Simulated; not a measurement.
ZnO: several calculations on one system

## 1. Relaxation

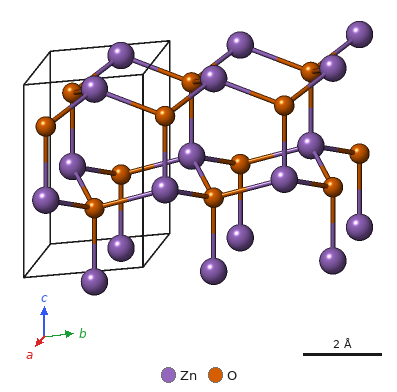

Starting structure of a crystal of ZnO (set up in P6_3mc). The picture is a ball-and-stick view of the cell of the calculation, repeated 2 × 3 × 1 with one cell outlined, seen slightly off an axis.

Level of theory: DFT r2SCAN, scalar-relativistic, plane waves, PAW.

Input
```yaml
crystal:
  lattice:
    - [3.2493987239, 0.0, 0.0]
    - [-1.6246993619, 2.8140618419, 0.0]
    - [0.0, 0.0, 5.2038]
  atoms:
    - { symbol: Zn, position: [0.3333333333, 0.6666666667, 0.0] }
    - { symbol: Zn, position: [0.6666666667, 0.3333333333, 0.5] }
    - { symbol: O, position: [0.3333333333, 0.6666666667, 0.3821] }
    - { symbol: O, position: [0.6666666667, 0.3333333333, 0.8821] }
basis:
  ecutwfc: 500
kpoints:
  mp_grid: { grid: [12, 12, 6] }
hamiltonian:
  xc: r2scan
scf:
  occupations: { method: gaussian, width: 0.02 }
output:
  forces: true
  stress: true
  eigenvalues: true
  write_density: true
  write_potential: true
  elf: true
  volumetric_format: npy
relax:
  adjacent_minimum: "off"
  f_tol: 0.005
  max_steps: 80
  cell: { stress_tol: 0.05 }
```

Run as
```bash
dft run input.yaml --threads 1 --pin off --max-ram 2560MiB --backend cpu --events-out ev --progress --plain --runs-dir out
```

> What does the optimiser find from here?

The energy falls by 0.4 meV per atom in 4 accepted moves (5 points after the start). The largest force component goes from 0.032 to under 0.0001 eV/Å. Pressure: −1.09 GPa at the start and 0.00 GPa at the end. The SCF was repeated once at an unchanged geometry on a basis and grid sized afresh for the cell, which shifted the energy by 0.1 meV per atom at most. The largest moves relative to the cell, 0.006 Å, are those of Zn1, Zn2, O3 and O4. Zn2 goes along +c. Largest moves by element: Zn 0.006 Å, O 0.006 Å. The volume changes by −0.7 %, with a = b 3.249 → 3.235 Å (−0.4 %), c 5.204 → 5.211 Å (+0.1 %). Near-neighbour distances that change, for instance: Zn1–O3 1.988 → 1.978 Å. The space group stays P6_3mc (No. 186).

## 2. Scan

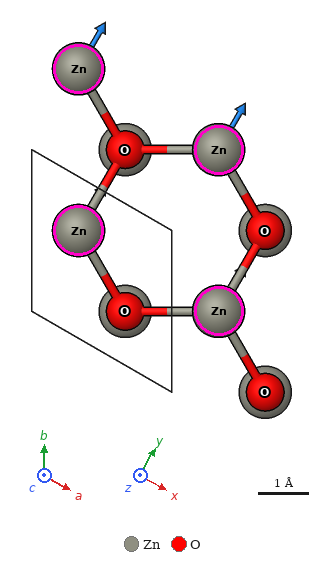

A scan of crystalline ZnO (P6_3mc): O3 (one in each cell of 4 atoms) is moved along Cartesian [0 1 0], all else fixed. The picture shows the reference cell. The blue arrows give the direction of positive displacement. The ringed atoms are those of the scanned coordinate. Style: ball-and-stick. Shown: the cell of the calculation, repeated 2 × 2 × 1 with one cell outlined, along the c axis.

Level of theory: DFT r2SCAN, scalar-relativistic, plane waves, PAW. (plane-wave cutoff 500 eV; k-point mesh 12 × 12 × 6; occupations gaussian; smearing width 0.05 eV; no spin polarisation). Energies (free energies at the smearing named) are counted from the relaxed crystal.

```
CELL_PARAMETERS angstrom
3.23520 0.00000 0.00000
-1.61760 2.80177 0.00000
0.00000 0.00000 5.21142
ATOMIC_POSITIONS crystal
Zn 0.33333 0.66667 0.00124
Zn 0.66667 0.33333 0.50124
O 0.33333 0.66667 0.38086
O 0.66667 0.33333 0.88086
```

**Predict the energy profile (the displacement: −0.20, −0.10, 0.00, 0.05, 0.15 Å).**

```tsv
displacement (Å)	energy change (meV/cell)
−0.20	127.2
−0.10	36.5
0.00	0.0
0.05	11.3
0.15	118.9
```

Of the computed points the lowest is at the displacement 0.00 Å, 0.0 meV/cell. The end points stand at 127.2 meV/cell (−0.20 Å) and 118.9 meV/cell (0.15 Å). A fit over the points gives a curvature at zero of about 8.8 eV/Å². At the highest point the shortest interatomic distance is 1.88 Å, against 1.97 Å in the reference. The distortion takes the space group from P6_3mc to Cm.

The computed profile:

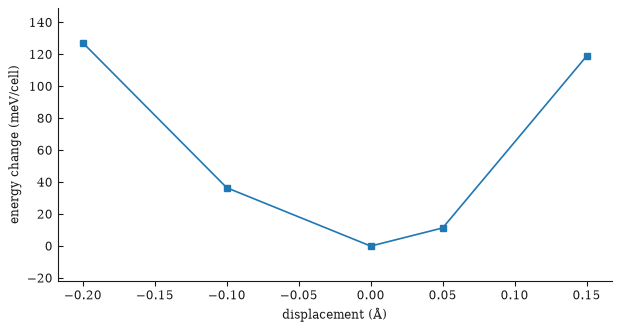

## 3. Scan

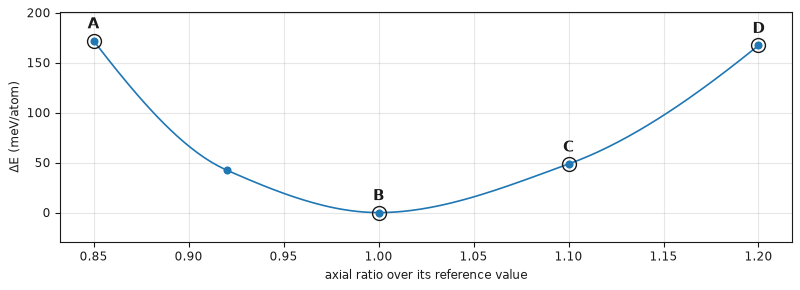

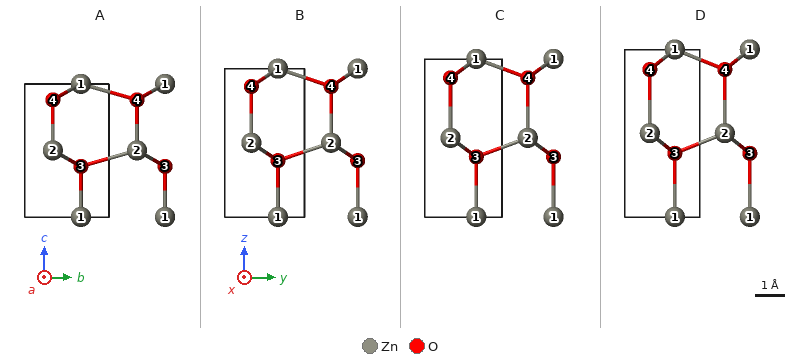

Energy scan for crystalline ZnO (P6_3mc), in which the ratio of the cell's length along z to its lengths across, counted as 1 for the reference, is changed at fixed volume (a c/a path), with the atoms kept at their fractional coordinates. x, y and z are the Cartesian axes of the input. The lettered frames are marked on the plot. Style: ball-and-stick. Shown: the cell of the calculation, repeated 2 × 2 × 1 with one cell outlined, along the a axis.

All numbers below come from DFT r2SCAN, scalar-relativistic, plane waves, PAW. Set-up: plane-wave cutoff 500 eV; k-point mesh 12 × 12 × 6; occupations gaussian; smearing width 0.05 eV; no spin polarisation. Energies (free energies at the smearing named) are counted from the relaxed crystal.

Question: Read off the main features of the energy profile.

Answer: Of the computed points the lowest is at the relative ratio 1.00, 0.0 meV/atom. At the ends of the scan the energy is 171.9 meV/atom (0.85) and 167.3 meV/atom (1.20). The distortion keeps the space group P6_3mc. At the relative ratio 1.20 the cell of the drawing goes a 3.235 → 3.044 Å, b 3.235 → 3.044 Å, c 5.211 → 5.885 Å.

The computed points:

```csv
axial ratio over its reference value,ΔE (meV/atom)
0.85,171.9
0.92,42.6
1.00,0.0
1.10,48.6
1.20,167.3
```

Timing: 9 of the runs behind this (r2SCAN single point; inputs of 4 atoms) took 28 s to 2.2 min of wall time each (median 39 s), on one thread of Intel Xeon at 2.5 GHz (Skylake/Cascade Lake). The hosts were shared, and the program was a development build.
